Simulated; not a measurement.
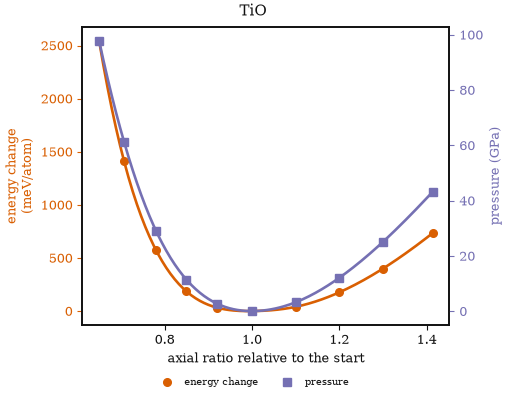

How it was computed, with an electronic-structure code: deformation of a crystal at fixed volume, lengths along the axis scaled against those across it, fractional coordinates fixed, by plane-wave density functional theory with PAW datasets, free energies less that of the undisturbed cell, pressure positive in compression; scalar-relativistic. Level: PBEsol, no spin polarisation.

- wave cutoff: 420 eV
- k mesh: 14×14×14
- occupations: Gaussian
- smearing width: 0.15 eV
- k shift: (0, 0, 0) (mesh steps)
- start: relaxed
- path: tetragonal
- axis direction: (0, 0, 1) (Cartesian unit vector)

Structure:
```xyz
6
Lattice="4.0335 0.0000 0.0000 0.0000 4.0335 0.0000 0.0000 0.0000 4.0335" Properties=species:S:1:pos:R:3 pbc="T T T"
Ti    2.0168    2.0168    0.0000
Ti    0.0000    2.0168    2.0168
Ti    2.0168    0.0000    2.0168
O     0.0000    2.0168    0.0000
O     2.0168    0.0000    0.0000
O     0.0000    0.0000    2.0168
```

Figure. Energy change and pressure against relative axial ratio for TiO, space group Pm-3m (No. 221).

The energy change is 2543 meV/atom at relative axial ratio 0.650 and 735 meV/atom at 1.414; the lowest computed point is at relative axial ratio 1.000 (0 meV/atom). The pressure goes from 97.8 GPa at relative axial ratio 0.650 to 43.3 GPa at 1.414, not monotonically, with a low of 0.1 GPa at 1.000.

Note: atoms far too close at some points of the scan; no spin polarisation, a magnetic state may lie lower.

Timing: 10 of the runs behind this (PBEsol single point; inputs of 6 atoms) took 23 to 83 s of wall time each (median 58 s), on one thread of Intel Xeon at 2.5 GHz (Skylake/Cascade Lake). Launch command: `dft run input.yaml --threads 1 --pin off --max-ram 2560MiB --backend cpu --events-out ev --progress --plain --runs-dir out`. The hosts were shared, so the times are rough. The program was a development build.
